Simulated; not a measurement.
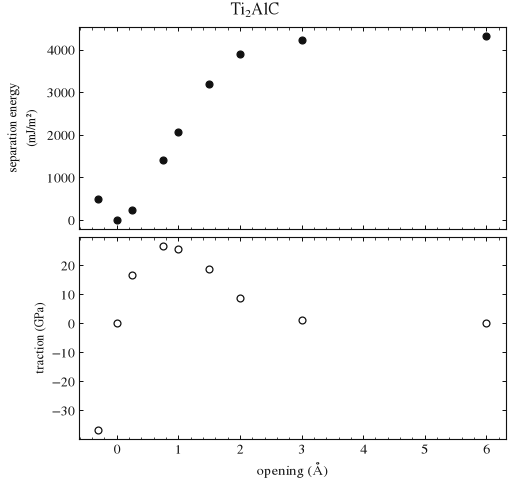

The plot gives the computed separation energy and traction against opening for Ti₂AlC, space group P6_3/mmc (No. 194).

The given structure:
```xyz
8
Lattice="-3.0547 0.0000 0.0000 -1.5274 -2.6455 0.0000 0.0000 0.0000 13.7182" Properties=species:S:1:pos:R:3 pbc="T T T"
Ti   -1.5274   -0.8818   12.5756
Ti   -3.0547   -1.7637    5.7165
Ti   -3.0547   -1.7637   10.2858
Ti   -1.5274   -0.8818    3.4267
Al   -1.5274   -0.8818    8.0012
Al   -3.0547   -1.7637    1.1420
C    -1.5274   -2.6455   11.4307
C    -1.5274   -2.6455    4.5716
```

Computed with an electronic-structure code: rigid opening of a crystal across a plane by lengthening cell vector c along the normal, one cut a cell, unrelaxed, by plane-wave density functional theory with PAW datasets, free energies less that of the undisturbed cell; scalar-relativistic. Level: r2SCAN, no spin polarisation.

- wave cutoff: 500 eV
- k mesh: 14×14×3
- occupations: Gaussian
- smearing width: 0.15 eV
- k shift: (0, 0, 0) (mesh steps)
- start: relaxed
- height of the cut: 0 (fraction of cell vector c)

The points at opening −0.15 Å, 0.50 Å and 4.50 Å are left out of the plot. What values does the calculation give there?

```json
{"opening (Å)": "-0.15", "separation energy (mJ/m²)": "110.6", "traction (GPa)": "-15.67"}
{"opening (Å)": "0.50", "separation energy (mJ/m²)": "759.7", "traction (GPa)": "24.44"}
{"opening (Å)": "4.50", "separation energy (mJ/m²)": "4302.5", "traction (GPa)": "0.21"}
```

Cost: 12 of the runs behind this (r2SCAN single point; inputs of 8 atoms) took 14 to 35 s of wall time each (median 30 s), on 2 threads of Intel Xeon Platinum 8259CL (Skylake/Cascade Lake). Launch command: `dft run input.yaml --threads 2 --pin off --max-ram 5120MiB --backend cpu --events-out ev --progress --plain --runs-dir out`. The hosts were shared, so the times are rough. The program was a development build.
